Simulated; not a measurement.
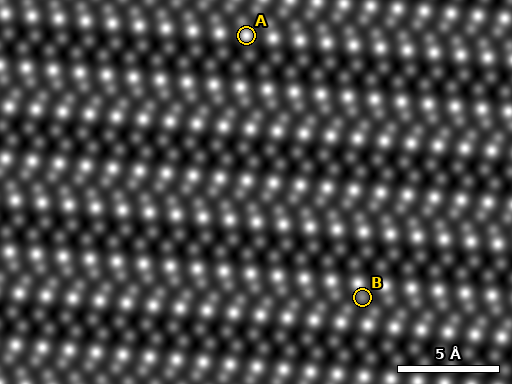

Map of the projected electrostatic potential of MnO2 (Pnma, No. 62) along [012]. Computed as the sum of neutral-atom potentials (tabulated electron scattering factors, B = 0.5 Å²) projected along the beam and smoothed by 0.25 Å; brighter is more positive. The display is stretched by a gamma of 0.7; percentages refer to the linear signal. Structure used: the input geometry of an electronic-structure calculation (not necessarily at equilibrium).

```xyz
12
Lattice="9.3200 0.0000 0.0000 0.0000 2.8500 0.0000 0.0000 0.0000 4.4600" Properties=species:S:1:pos:R:3 pbc="T T T"
Mn    5.9648    0.7125    2.1408
Mn    3.3552    2.1375    2.3192
Mn    1.3048    0.7125    0.0892
Mn    8.0152    2.1375    4.3708
O     4.9862    2.1375    1.2934
O     4.3338    0.7125    3.1666
O     0.3262    2.1375    0.9366
O     8.9938    0.7125    3.5234
O     7.3162    0.7125    0.8474
O     2.0038    2.1375    3.6126
O     2.6562    0.7125    1.3826
O     6.6638    2.1375    3.0774
```

**Which atoms make up the marked columns?**

A: Mn (1 Mn per 9.36 Å along the beam; the brightest kind). B: O (1 O per 9.36 Å along the beam; about 40 % of the brightest peak). Brightness is counted from the darkest point of the image.

The calculation behind this (12 atoms in its input) took 15 s of wall time on 4 threads of Intel Xeon Platinum 8375C (Ice Lake), with a peak memory of 0.82 GiB. The command was `dft run input.yaml --threads 4 --pin off --max-ram 9216MiB --backend cpu --events-out ev --progress --plain --runs-dir out`. The host was shared, so the time is rough. The program was a development build.
